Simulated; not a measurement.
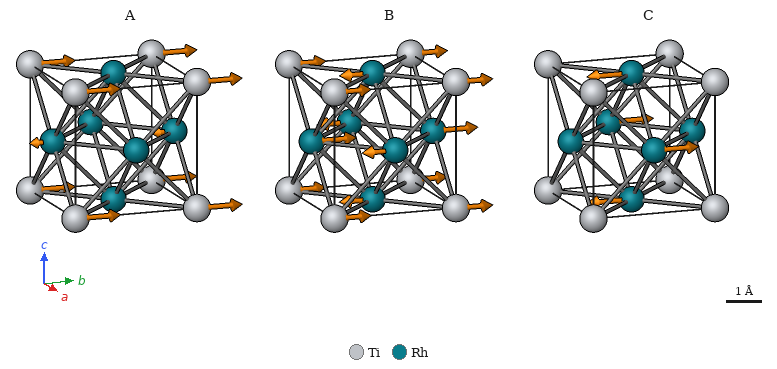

Modes of solid TiRh₃, space group Pm-3m (No. 221), at the zone centre (one member of each degenerate set). Displacements are drawn as orange arrows; their common scale and sign are arbitrary. A ball-and-stick model of the cell of the calculation, seen slightly off an axis.

Level of theory: DFT PBEsol, scalar-relativistic, plane waves, PAW.

The frequencies depend somewhat on the k-mesh and the smearing.

Question: Which are infrared-active and which Raman-active?

Answer: A is T₁u, infrared-active by symmetry (182 cm⁻¹). B is T₁u, infrared-active by symmetry (225 cm⁻¹). C is T₂u, silent by symmetry (neither infrared- nor Raman-active) (170 cm⁻¹). The crystal has a centre of inversion, so no mode is both. In a metal the free carriers screen the infrared response.

Time and hardware: a run of the PBEsol phonon calculation behind this took 4.6 min on one thread of Arm Neoverse V2, with a peak memory of 2.2 GiB. The host was shared with other jobs. The program was a development build.
